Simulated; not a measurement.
Input file:

```
crystal:
  lattice:
    - [1.4288596898, 0.8249525265, 5.9666182492]
    - [-1.4288596898, 0.8249525265, 5.9666182492]
    - [0.0, -1.6499050531, 5.9666182492]
  atoms:
    - { symbol: Co, position: [0.5, 0.5, 0.5] }
    - { symbol: Pt, position: [0.0, 0.0, 0.0] }
    - { symbol: O, position: [0.8880260228, 0.8880260228, 0.8880260228] }
    - { symbol: O, position: [0.1119739772, 0.1119739772, 0.1119739772] }
basis:
  ecutwfc: 420
kpoints:
  mp_grid: { grid: [18, 18, 18] }
  band_path:
    path:
      - [[0.0, 0.0, 0.0], [0.5, 0.5, 0.5], [0.8205892, 0.1794108, 0.5]]
      - [[0.5, -0.1794108, 0.1794108], [0.5, 0.0, 0.0], [0.0, 0.0, 0.0], [0.3397054, -0.3397054, 0.0]]
      - [[0.6602946, 0.0, 0.3397054], [0.5, 0.0, 0.5], [0.0, 0.0, 0.0]]
    npoints: 14
hamiltonian:
  xc: pbe
  hubbard: { sites: [{ species: Co, l: d, u_eff: 3.32 }] }
scf:
  occupations: { method: gaussian, width: 0.1 }
  n_extra_bands: 10
output:
  forces: true
  stress: true
  eigenvalues: true
  populations: true
  dos: { projected: true, de: 0.02, nscf_kmesh: { grid: [27, 27, 27] } }
  bader: true
  write_density: true
  write_potential: true
  elf: true
  volumetric_format: npy
```

Launched as:

```sh
dft run input.yaml --threads 1 --pin off --max-ram 2560MiB --backend cpu --events-out ev --progress --plain --runs-dir out
```

Below, planes, directions and counts refer to the conventional cell (a = 2.86 Å, b = 2.86 Å, c = 17.90 Å, α = 90.00°, β = 90.00°, γ = 120.00°).

Space group R-3m; a cell that goes back to a database of computed crystals (as listed there, or changed since), not necessarily the ambient phase; computed without spin polarisation; Hubbard U of 3.32 eV on Co d only.

Method: DFT PBE+U, scalar-relativistic, plane waves, PAW.

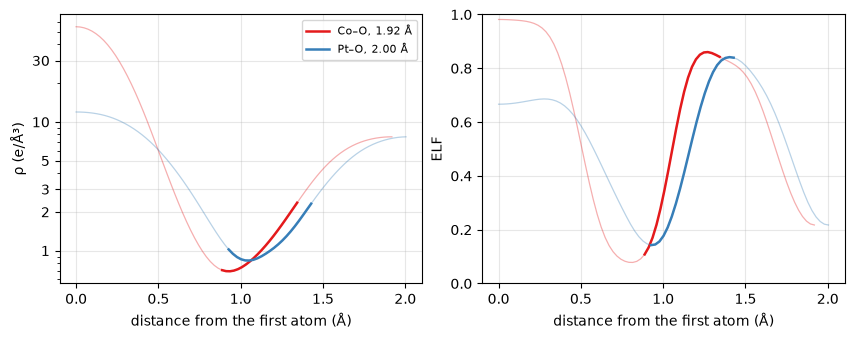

CoPtO₂. Valence electron density and electron localisation function along straight lines between neighbouring atoms. Thin, pale parts lie inside the atomic spheres.

The density is the valence pseudo-density of a PAW calculation; it isn't the true density close to the nuclei.

Question: Compare the contacts.

Answer: Co–O (1.92 Å): the density is about 0.7 e/Å³ at the midpoint; the ELF peaks at about 0.85 in the valence shell of O, 0.6 Å from its nucleus, and is about 0.20 at the midpoint (no localised pair shows between them).
Pt–O (2.00 Å): the density is about 0.86 e/Å³ at the midpoint; the ELF peaks at about 0.85 in the valence shell of O, 0.6 Å from its nucleus, and is about 0.20 at the midpoint.

Cost: the PBE+U single point behind this (4 atoms in its input) needed 3 min on one thread of Intel Xeon Platinum 8375C (Ice Lake), with a peak memory of 2.4 GiB. The host was shared, and the program was a development build.
